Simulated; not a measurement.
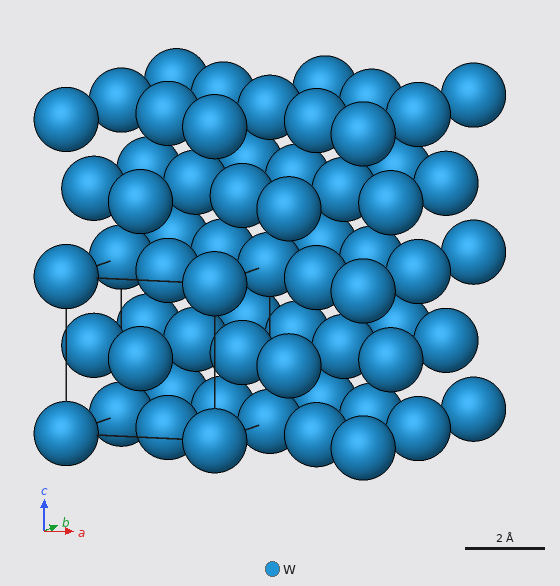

The starting point is a symmetric starting cell of W. The picture is a spheres-only view of the conventional cell (4 times the calculation's cell), repeated 2 × 2 × 2 with one cell outlined, seen slightly off an axis. Lengths and directions refer to the drawn axes.

The calculation used DFT PBEsol, scalar-relativistic, plane waves, PAW. Set-up: plane-wave cutoff 420 eV; k-point mesh 18 × 18 × 18; occupations gaussian; smearing width 0.1 eV; no spin polarisation.

Change: All lengths are scaled by +5.0 % (volume +15.7 %), the atoms keeping their fractional coordinates. No relaxation follows. The starting cell wasn't computed here and needn't be at equilibrium, so the pressure needn't be due to the change alone.

Q: What does the calculation give for the changed structure?

A: The pressure is −38.9 GPa (not all of it need come from the change, since the unchanged cell can be under pressure at this level too). All forces vanish by symmetry. Near-neighbour distances before and after: W–W 2.871 → 3.013 Å. The space group stays Fm-3m (No. 225).

The changed structure in the same view:

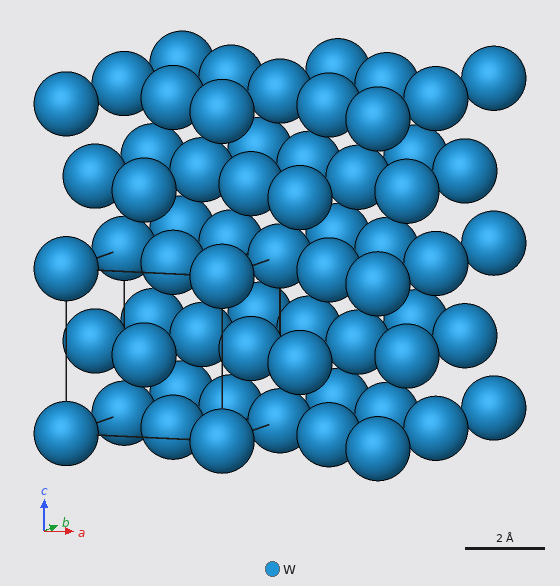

The PBEsol single point behind this took 3.8 s on one thread (processor not recorded). Command: `dft run input.yaml --threads 1 --pin off --max-ram 1331MiB --backend cpu --events-out ev --progress --plain --runs-dir out`. The program was a development build.
